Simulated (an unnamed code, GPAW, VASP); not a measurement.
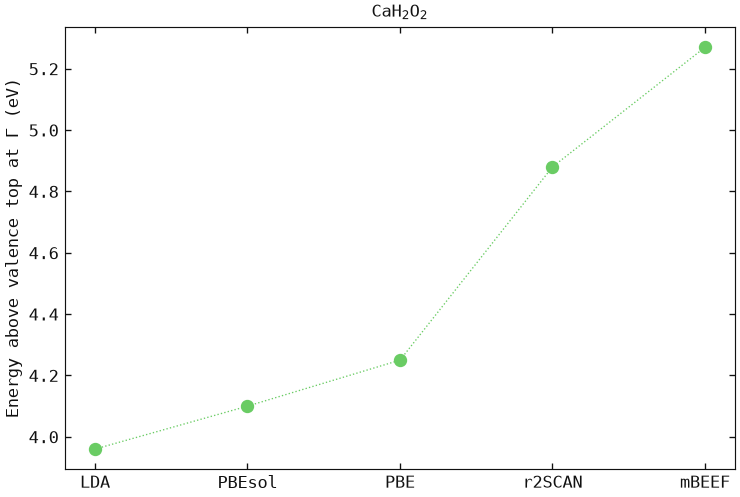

Lowest conduction level at Γ, counted from the valence-band top at Γ, by several methods on one cell of CaH₂O₂, space group P-3m1 (No. 164), 5 atoms in the cell; a = 3.589 Å, c = 4.911 Å (hexagonal axes). All runs are without spin-orbit coupling and carry no moments.

Question: How do the methods rank at Γ?

Answer: From low to high: LDA 3.96, PBEsol 4.10, PBE 4.25, r2SCAN 4.88, mBEEF 5.27 eV.

| method | program | Γ (eV) |
| --- | --- | --- |
| LDA | unnamed-code LAPW | 3.96 |
| PBEsol | unnamed-code LAPW | 4.10 |
| PBE | VASP | 4.25 |
| r2SCAN | GPAW | 4.88 |
| mBEEF | GPAW | 5.27 |

Settings. LDA: all-electron LAPW, 9×9×6 k mesh, Fermi-Dirac smearing of 0.05 eV (unnamed code). PBEsol: all-electron LAPW, 9×9×6 k mesh, Fermi-Dirac smearing of 0.05 eV (unnamed code). PBE: VASP PAW PBE potentials, release 64 (Ca_sv, O, H), 9×9×6 k mesh, 520 eV cutoff, Fermi-Dirac smearing of 0.05 eV (VASP 6.6.1). r2SCAN: GPAW PAW data sets (gpaw-data 1.2.1), 7×7×5 k mesh, 800 eV cutoff, Fermi-Dirac smearing of 0.05 eV (GPAW 26.7.0). mBEEF: GPAW PAW data sets (gpaw-data 1.2.1), 5×5×4 k mesh, 800 eV cutoff, Fermi-Dirac smearing of 0.05 eV (GPAW 26.7.0).

The runs come from different programs and meshes, which adds differences of its own. LDA, GGA and most meta-GGA functionals understate gaps. r2SCAN and mBEEF: the PAW data sets were made with another functional. mBEEF: the k mesh is coarse.

Wall time of the runs with 5 atoms in the input: LDA band structure in the unnamed code, 38 s on 4 threads; PBEsol band structure in the unnamed code, 39 s on 4 threads. Each time covers all that its run computed. The hosts were shared, and the unnamed code was a development build.
